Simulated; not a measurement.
A series of calculations on ScPt

**1. Relaxation**

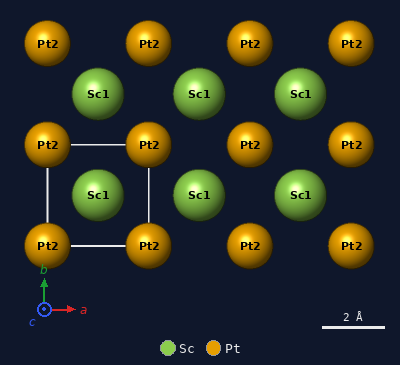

Starting structure of a crystal of ScPt (set up in Pm-3m). Style: spheres-only. Shown: the cell of the calculation, repeated 3 × 2 × 1 with one cell outlined, along the c axis.

These are results of DFT r2SCAN, scalar-relativistic, plane waves, PAW, not measurements.

Input
```yaml
crystal:
  lattice:
    - [3.27, 0.0, 0.0]
    - [0.0, 3.27, 0.0]
    - [0.0, 0.0, 3.27]
  atoms:
    - { symbol: Sc, position: [0.5, 0.5, 0.5] }
    - { symbol: Pt, position: [0.0, 0.0, 0.0] }
basis:
  ecutwfc: 500
kpoints:
  mp_grid: { grid: [14, 14, 14] }
hamiltonian:
  xc: r2scan
scf:
  occupations: { method: gaussian, width: 0.1 }
output:
  forces: true
  stress: true
  eigenvalues: true
relax:
  adjacent_minimum: "off"
  f_tol: 0.005
  max_steps: 80
  cell: { stress_tol: 0.05 }
```

Command:
```bash
dft run input.yaml --threads 1 --pin off --max-ram 1331MiB --backend cpu --events-out ev --progress --plain --runs-dir out
```

Q: Where does the relaxation end?

A: The atoms keep their places relative to the cell (all moves are under 0.005 Å). The volume changes by +1.3 %, with a = b = c 3.270 → 3.284 Å (+0.4 %). Near-neighbour distances that change, for instance: Sc1–Sc1 3.270 → 3.284 Å, Sc1–Pt2 2.832 → 2.844 Å. The space group stays Pm-3m (No. 221). The energy falls by 1.5 meV per atom in 2 accepted moves (4 points after the start). All forces vanish by symmetry, so only the cell relaxes. The pressure goes from 2.05 to 0.00 GPa. The line search rejected the trial step at point 1 of the run, counted from 0. At 1 point the geometry stayed and the basis and grid were re-selected for the new cell (energy shift of 0.1 meV per atom at most each time).

**2. Relaxation**

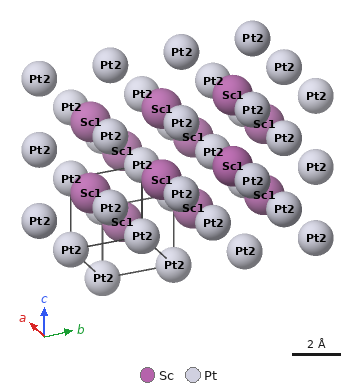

Starting structure of crystalline ScPt (set up in P4/mmm). A spheres-only model of the cell of the calculation, repeated 2 × 3 × 2 with one cell outlined, seen from a free direction.

Case: uniaxial strain along a of -2.0 %; b, c and atoms relaxed.

Level of theory: DFT r2SCAN, scalar-relativistic, plane waves, PAW.

Input file:
```yaml
crystal:
  lattice:
    - [3.2186990231, 0.0, 0.0]
    - [0.0, 3.3008086921, 0.0]
    - [0.0, 0.0, 3.3008086921]
  atoms:
    - { symbol: Sc, position: [0.5, 0.5, 0.5] }
    - { symbol: Pt, position: [0.0, 0.0, 0.0] }
basis:
  ecutwfc: 500
kpoints:
  mp_grid: { grid: [12, 12, 12] }
hamiltonian:
  xc: r2scan
scf:
  occupations: { method: gaussian, width: 0.1 }
output:
  forces: true
  stress: true
  eigenvalues: true
relax:
  adjacent_minimum: "off"
  f_tol: 0.008
  max_steps: 40
  cell: { stress_tol: 0.015, fix: [a, angles] }
```

Command:
```bash
dft run input.yaml --threads 1 --pin off --max-ram 1331MiB --backend cpu --events-out ev --progress --plain --runs-dir out
```

Q: What does the optimiser find from here?

A: No atom moves by more than 0.005 Å relative to the cell. The drawn cell changes as follows: a unchanged at 3.219 Å, b = c 3.301 → 3.317 Å (+0.5 %); the volume changes by +1.0 %. Among the contacts that change: Pt2–Pt2 3.301 → 3.317 Å, Sc1–Sc1 3.301 → 3.317 Å, Sc1–Pt2 2.835 → 2.844 Å. The space group stays P4/mmm (No. 123). After 2 accepted moves (4 points after the start) the energy has fallen by 1.6 meV per cell of the calculation. All forces vanish by symmetry, so only the cell relaxes. The pressure goes from 1.67 to 0.16 GPa. The line search rejected the trial step at point 1 of the run, counted from 0. At 1 point the geometry stayed and the basis and grid were re-selected for the new cell (energy shift of 0.2 meV per cell of the calculation at most each time).

**3. A change**

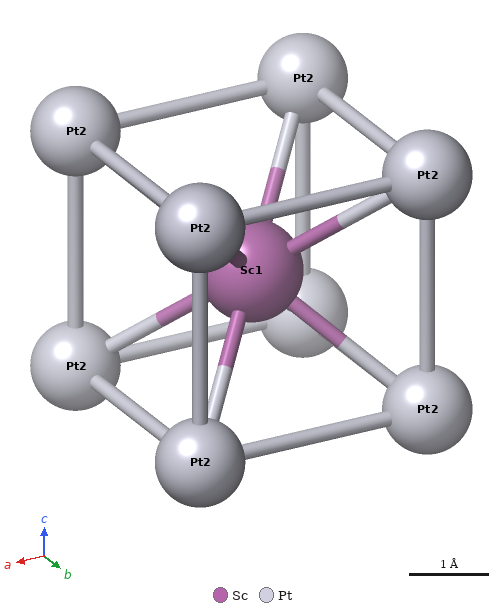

The starting point is crystalline ScPt (set up in Pm-3m). Style: ball-and-stick. Shown: the cell of the calculation, from a free direction.

Level of theory: DFT r2SCAN, scalar-relativistic, plane waves, PAW. Set-up: plane-wave cutoff 500 eV; k-point mesh 12 × 12 × 12; occupations gaussian; smearing width 0.1 eV; no spin polarisation.

The variant: Uniaxial strain along a, −2.0 %, is applied. The b and c axes and the atoms are relaxed.

The input:

The input is the one shown above.

Question: What is the effect?

Answer: Cell: a 3.284 → 3.219 Å (−2.0 %), b = c 3.284 → 3.317 Å (+1.0 %). Volume −0.1 %. The atoms keep their places relative to the cell (all moves are under 0.005 Å). Some distances before and after: Sc–Sc 3.284 → 3.219 to 3.317 Å, Pt–Pt 3.284 → 3.219 to 3.317 Å. The space group (tolerance 0.01 Å) goes from Pm-3m (No. 221) to P4/mmm (No. 123). The energy changes by less than 1 meV per atom. The pressure goes from 0.2 to 0.2 GPa. The principal stresses (compression positive) are 0.5 GPa along a and none across it.

The changed structure in the same view:

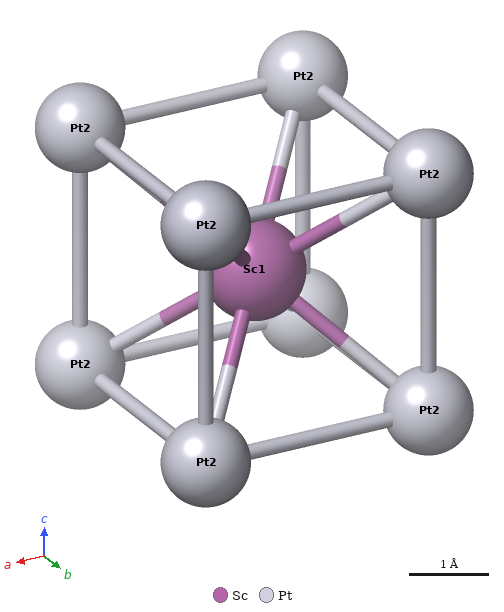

Wall times with 2 atoms in the input, where recorded: r2SCAN single point, 4.1 s; r2SCAN cell relaxation (2 runs), 38 s to 1.8 min each. They ran on one thread of Arm Neoverse V2 (where recorded). This isn't a like-for-like benchmark. Some hosts were shared, and the program was a development build.
